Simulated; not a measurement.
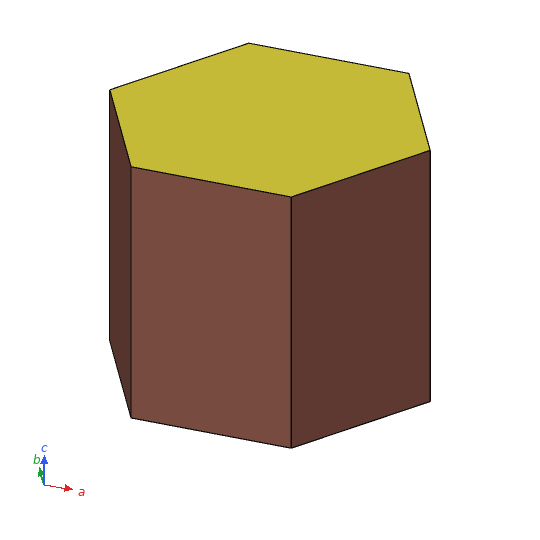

BFDH (Bravais–Friedel–Donnay–Harker) growth shape, computed from the cell and space group alone: each face lies at a distance from the centre proportional to 1/d(hkl), with d taken for the first order that the space group does not extinguish. It ignores bonding, solvent and kinetics. Faces of one form share a colour. Cell of Cs2PdC2: space group P-3m1 (No. 164), a = 5.677 Å, b = 5.677 Å, c = 5.281 Å, α = 90.00°, β = 90.00°, γ = 120.00°. Source: coordinates from a relaxation with the program, DFT r2SCAN, scalar-relativistic, plane waves, PAW. Forms under 0.4 % of the area are left out.

Question: Give the Miller indices of each colour.

Answer: brown: {100} (d = 4.92 Å, 65 % of the area); yellow: {001} (d = 5.28 Å, 35 % of the area).

Cost: the r2SCAN cell relaxation behind this (5 atoms in its input) took 95 s of wall time on one thread (processor not recorded). The program was a development build.
